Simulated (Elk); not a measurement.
Cell and atoms:

```
CELL_PARAMETERS angstrom
2.84016 0.00000 0.00000
-1.42008 2.45965 0.00000
0.00000 0.00000 4.55707
ATOMIC_POSITIONS crystal
Mo 0.66667 0.33333 0.00000
Pt 0.33333 0.66667 0.50000
```

### Characterise the structure given above.

The formula is MoPt. The structure has P-6m2 (No. 187) symmetry and a primitive hexagonal lattice. It has 2 atoms to the cell (1 Mo, 1 Pt). Mo bonds to six Mo and six Pt in an anticuboctahedral arrangement (2.84 Å to Mo, 2.81 Å to Pt). About every Pt there are six Mo and six Pt in an anticuboctahedral arrangement (2.81 Å to Mo, 2.84 Å to Pt). The bonds build a three-dimensional framework.

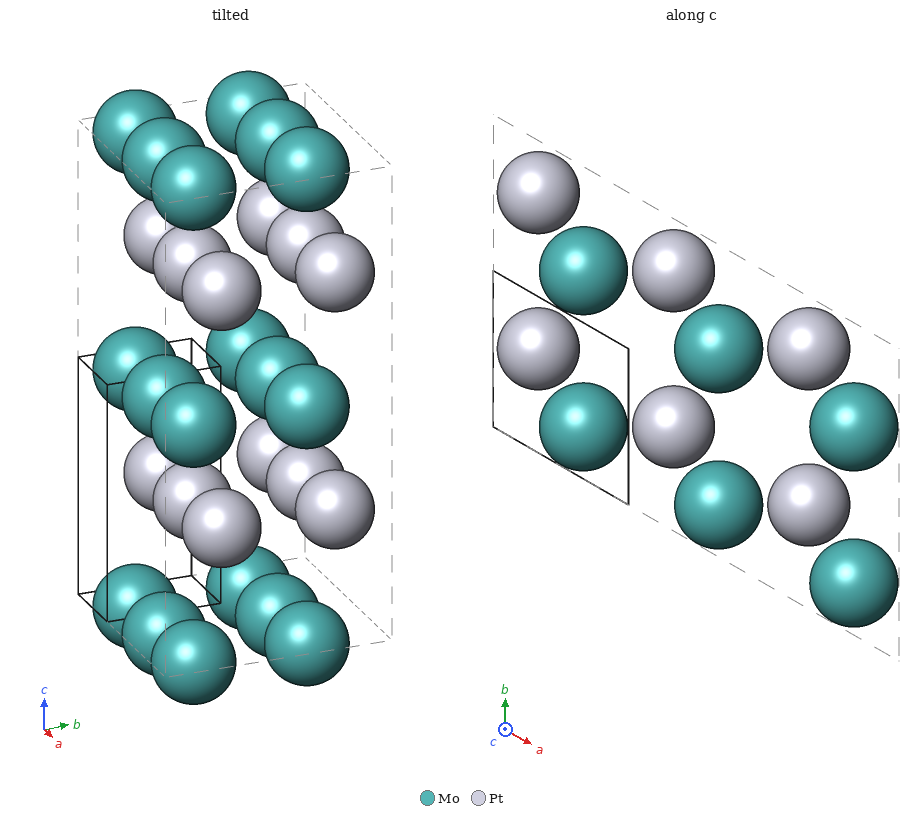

Spheres-only drawing of the structure, looking slightly off an axis and along the c axis. The picture spans 3×2×2 cells, one conventional unit cell being drawn with solid lines. Colours: molybdenum teal, platinum light grey.

It goes back to a structure listed in the Materials Project. The cell was then strained or its atoms displaced on purpose. It went into a calculation with Elk.

The Elk run behind this (2 atoms in its input) took 16 min (wall time) on one thread of Arm Neoverse V1. The command was `OMP_NUM_THREADS=1 elk`. The host was shared with other jobs, which can slow a run.
